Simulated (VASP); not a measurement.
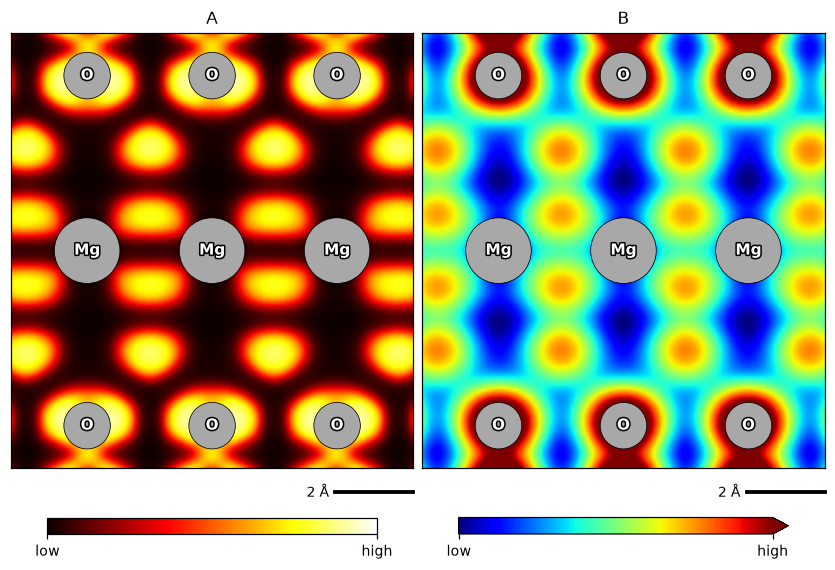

MgO₂: 2 fields on the (010) plane of the conventional cell, with unlabelled colour scales. Grey discs cover the atomic cores.

Space group R-3m; a structure from a database of computed crystals, not necessarily the ambient phase; computed pressure about −5 GPa in this cell.

Theory: Kohn-Sham DFT of a periodic cell, PBEsol, VASP PAW PBE potentials, recommended (VASP 6.6.1).

```yaml
crystal:
  lattice:
    - [3.20952, 0.00000, 0.00000]
    - [-1.60476, 2.77953, 0.00000]
    - [0.00000, 0.00000, 10.48194]
  atoms:
    - { symbol: Mg, position: [0.00000, 0.00000, 0.00000] }
    - { symbol: Mg, position: [0.66667, 0.33333, 0.33333] }
    - { symbol: Mg, position: [0.33333, 0.66667, 0.66667] }
    - { symbol: O, position: [0.33333, 0.66667, 0.09545] }
    - { symbol: O, position: [0.00000, 0.00000, 0.42879] }
    - { symbol: O, position: [0.66667, 0.33333, 0.76212] }
    - { symbol: O, position: [0.33333, 0.66667, 0.23788] }
    - { symbol: O, position: [0.00000, 0.00000, 0.57121] }
    - { symbol: O, position: [0.66667, 0.33333, 0.90455] }
```

Which field does each panel show? The fields are: electron localisation function and valence pseudo-density.

Panel A: electron localisation function. Panel B: valence pseudo-density.

Run time: the PBEsol single point behind this (3 atoms in its input) took 14 s of wall time on one MPI rank of AMD EPYC 9R14 (Zen 4). Command: `mpirun -np 1 vasp_std > vasp.out`. The host was shared with other jobs, which can slow a run.
